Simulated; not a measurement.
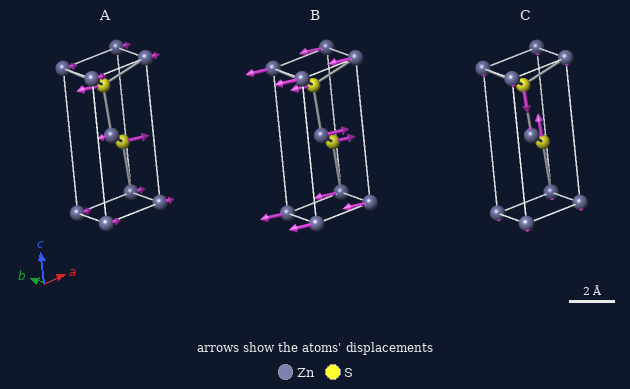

Three modes of crystalline ZnS at the zone centre of a doubled cell, in no order (one member of each degenerate set). Displacements are drawn as pink arrows; their common scale and sign are arbitrary. A ball-and-stick model of the cell of the calculation, seen slightly off an axis.

The calculation used DFT r2SCAN, scalar-relativistic, plane waves, PAW. Set-up: plane-wave cutoff 500 eV; k-point mesh 6 × 6 × 8; occupations gaussian; smearing width 0.05 eV; no spin polarisation.

Frequencies are those without the non-analytic (LO–TO) term.

**Order them from the lowest to the highest frequency (imaginary ones first).**

B (72 cm⁻¹), A (289 cm⁻¹), C (338 cm⁻¹). B, doubly degenerate: All motion is along [2 −1 0] of the drawn cell; atoms of one kind move against one another, with no net shift of any sublattice; it mainly bends the S–Zn bonds; the kinetic energy is shared as Zn 76 %, S 24 %. A, doubly degenerate: All motion is along [2 −1 0] of the drawn cell; atoms of one kind move against one another, with no net shift of any sublattice; it stretches short S–Zn bonds (2.33 Å); the kinetic energy is shared as S 76 %, Zn 24 %. C, non-degenerate: All motion is along [1 1 −3] of the drawn cell; atoms of one kind move against one another, with no net shift of any sublattice; it stretches short S–Zn bonds (2.33 Å); the kinetic energy is shared as S 97 %, Zn 3 %.

Run time: the r2SCAN phonon run behind this needed 2.8 min of wall time on 2 threads of Intel Xeon at 2.7 GHz, with a peak memory of 0.93 GiB. The command was `dft run input.yaml --threads 2 --pin off --max-ram 5120MiB --backend cpu --events-out ev --progress --plain --runs-dir out`. The host was shared, so the time is rough. The program was a development build.
